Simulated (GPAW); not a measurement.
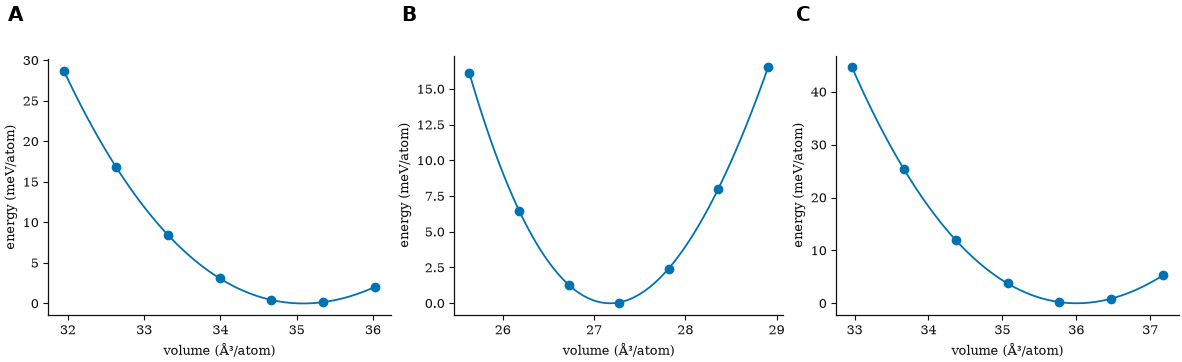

Each panel shows the energy against volume for one of these solids: Bi, R-3m (No. 166); Br, Cmce (No. 64); SnSe, Fm-3m (No. 225).

How it was computed, with GPAW 26.7.0: PAW DFT in plane waves, on a grid or in atomic orbitals, no spin polarisation; energies at scaled volumes of the given cell, shape and fractions fixed, counted from the fit's minimum, third-order Birch-Murnaghan fit. Level: r2SCAN.

### Match the panels to the solids.

A is Br (energy from 0.16 meV/atom to 28.64 meV/atom, V0 35.09 Å³/atom, B0 27.3 GPa); B is SnSe (energy from 0.04 meV/atom to 16.50 meV/atom, V0 27.18 Å³/atom, B0 53.4 GPa); C is Bi (energy from 0.23 meV/atom to 44.63 meV/atom, V0 36 Å³/atom, B0 47.3 GPa).

For Bi, limits of the calculation: spin-orbit coupling left out, heavy elements; the atomic fractions, and in a volume scan the shape, are frozen while scaling, which makes layered, chain and framework solids too stiff.

For Br, limits of the calculation: the atomic fractions, and in a volume scan the shape, are frozen while scaling, which makes layered, chain and framework solids too stiff.

Cost: 3 timed runs behind this (r2SCAN equation of state; inputs of 2 to 4 atoms) took 4.4 to 8.8 min of wall time each, on 1 to 4 threads or MPI ranks of various Intel Xeon processors. The hosts were shared, so the times are rough.
